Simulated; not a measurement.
The structure in question:

```cif
data_structure
_symmetry_space_group_name_H-M 'P 1'
_symmetry_Int_Tables_number 1
_cell_length_a 3.1945
_cell_length_b 3.1945
_cell_length_c 19.4423
_cell_angle_alpha 90.000
_cell_angle_beta 90.000
_cell_angle_gamma 120.000
_cell_volume 171.82
loop_
_atom_site_label
_atom_site_type_symbol
_atom_site_fract_x
_atom_site_fract_y
_atom_site_fract_z
_atom_site_occupancy
W1 W 0.66667 0.33333 0.33266 1
S1 S 0.33333 0.66667 0.25291 1
S2 S 0.66667 0.33333 0.07906 1
W2 W 0.33333 0.66667 0.66599 1
S3 S 0.00000 0.00000 0.58624 1
S4 S 0.33333 0.66667 0.41240 1
W3 W 0.00000 0.00000 0.99933 1
S5 S 0.66667 0.33333 0.91958 1
S6 S 0.00000 0.00000 0.74573 1
```

> What does this file describe?

The formula is WS2. It is rhombohedral (trigonal R), space group R3m (No. 160). There are 9 atoms in the cell: 3 W, 6 S. The polyhedra are WS6 trigonal prisms; they share edges. The neighbours of W are six S in a trigonal prismatic arrangement at 2.41 Å. The coordination shell of S holds three W in a trigonal pyramidal arrangement at 2.41 Å. Some metal-metal contacts may not be counted. The contacts within bonding distance build WS2 layers parallel to (001).

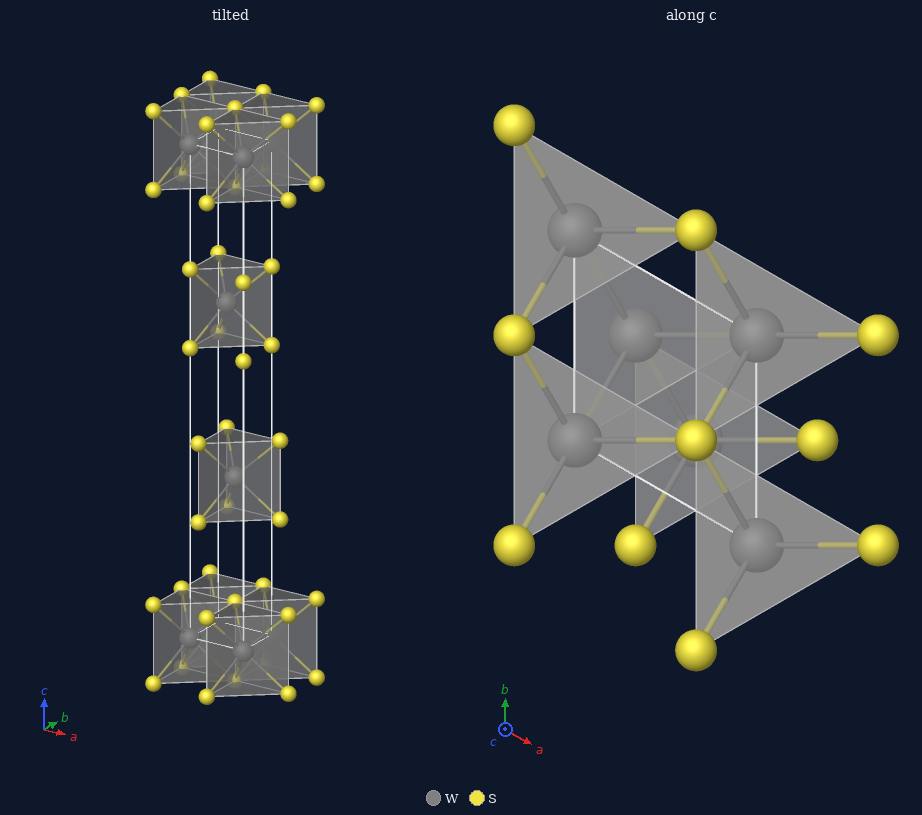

Polyhedral representation of a periodic structure, projected slightly off an axis and along the c axis. Thin lines show the conventional unit cell, with boundary atoms drawn in all their periodic places. Some neighbours outside the box are added.

Origin of the cell: a structure listed in the Materials Project. Later steps of the study changed the cell or its atoms. The program was used for an electronic-structure calculation on it.

Cost: the run behind this (9 atoms in its input, 3 SCF iterations) took 63 s of wall time on one thread of Intel Xeon Platinum 8488C (Sapphire Rapids), with a peak memory of 0.54 GiB. Command: `dft run input.yaml --threads 1 --pin off --max-ram 2560MiB --backend cpu --events-out ev --progress --plain --runs-dir out`. The host was shared, so the time is rough. The program was a development build.
